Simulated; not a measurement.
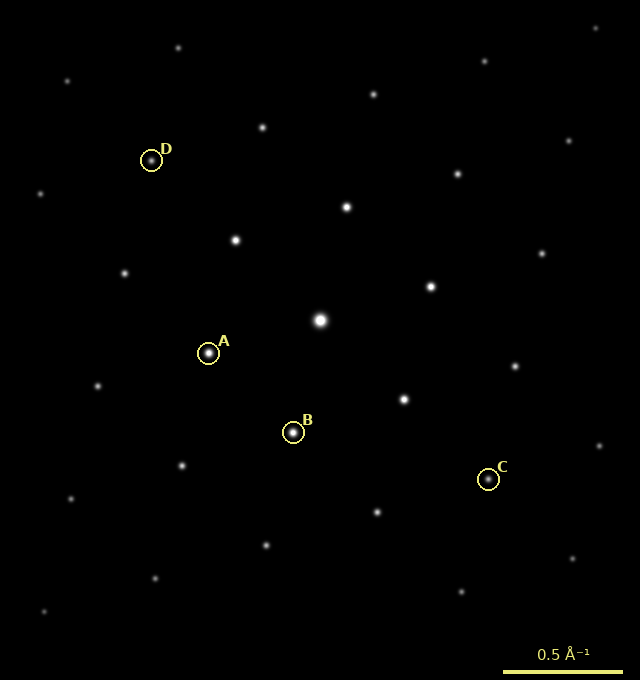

The pattern is a kinematic simulation for 80 kV electrons (no multiple scattering; isotropic B = 0.3 Å²). The zone axis points towards the electron source and the pattern is seen from the source side.

Crystal: NaCl, space group Fm-3m (No. 225), a = 5.786 Å. Structure: the end point of a relaxation (final pressure about -2.1 GPa) with DFT, PAW plane waves, r2scan.

```
atom  site  symmetry       x       y       z
  Na    4a      m-3m  0.0000  0.0000  0.0000
  Cl    4b      m-3m  0.5000  0.0000  0.0000
```

Spot A is indexed -2 2 0 and spot B -2 0 2.

Question: Give hkl for C, D.

Answer: C = −2A + 2B = 0 -4 4 (d = 1.023 Å). D = 2A − 2B = 0 4 -4 (d = 1.023 Å).

Question: Which zone axis is this?

Answer: The cross product of A and B is parallel to [111]; every spot obeys hu + kv + lw = 0.

Question: What are the spacings of A and B and the angle between them?

Answer: d(A) = 2.046 Å, d(B) = 2.046 Å, and the angle is 60.0°.

The run behind this (2 atoms in its input) took 12 s (wall time) on 2 threads (processor not recorded). Launch command: `dft run input.yaml --threads 2 --pin off --max-ram 2560MiB --backend cpu --events-out ev --progress --plain --runs-dir out`. The program was a development build.
